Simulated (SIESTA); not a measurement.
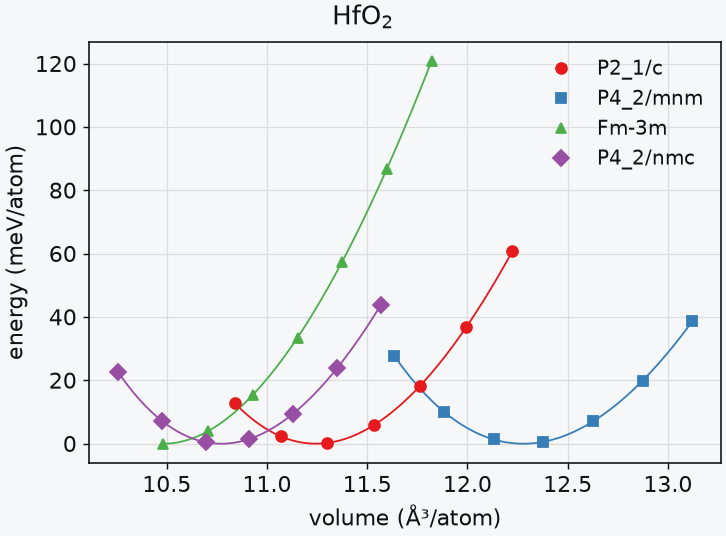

Calculation (SIESTA 5.4.2): DFT in numerical atomic orbitals with pseudopotentials, no spin polarisation; energies at scaled volumes of the given cell, shape and fractions fixed, counted from the fit's minimum, third-order Birch-Murnaghan fit. Level: LDA.

occupations Fermi–Dirac; smearing width 0.05 eV; potentials PseudoDojo 0.4 standard, converted to PSML, two zetas on semicore shells.

**Figure.** Energy against volume, with one curve for each structure, for HfO₂. Each energy curve has its own zero, so the curves don't rank the structures.

Settings that differ: P2_1/c: k mesh 4×4×4; P4_2/mnm: k mesh 4×4×6; Fm-3m: k mesh 9×9×9; P4_2/nmc: k mesh 6×6×4.

The fitted equilibrium volumes, smallest first, are Fm-3m 10.484, P4_2/nmc 10.772, P2_1/c 11.244, P4_2/mnm 12.278 Å³/atom. The fitted bulk moduli, smallest first, are P4_2/mnm 240.1, P2_1/c 264.3, P4_2/nmc 270.3, Fm-3m 281.4 GPa.

Keep in mind: the fit and the printed pressures may not fully agree, or the minimum may lie near the end of the range (Fm-3m); mulliken charges mean little with such far-reaching orbitals; short basis over semicore shells; the atomic fractions, and in a volume scan the shape, are frozen while scaling, which makes layered, chain and framework solids too stiff.

Time and hardware: 4 timed runs behind this (LDA equation of state; inputs of 3 to 12 atoms) needed 7.4 to 31 min of wall time each, on one thread of various Arm Neoverse and Intel Xeon processors. The hosts were shared, so the times are rough.
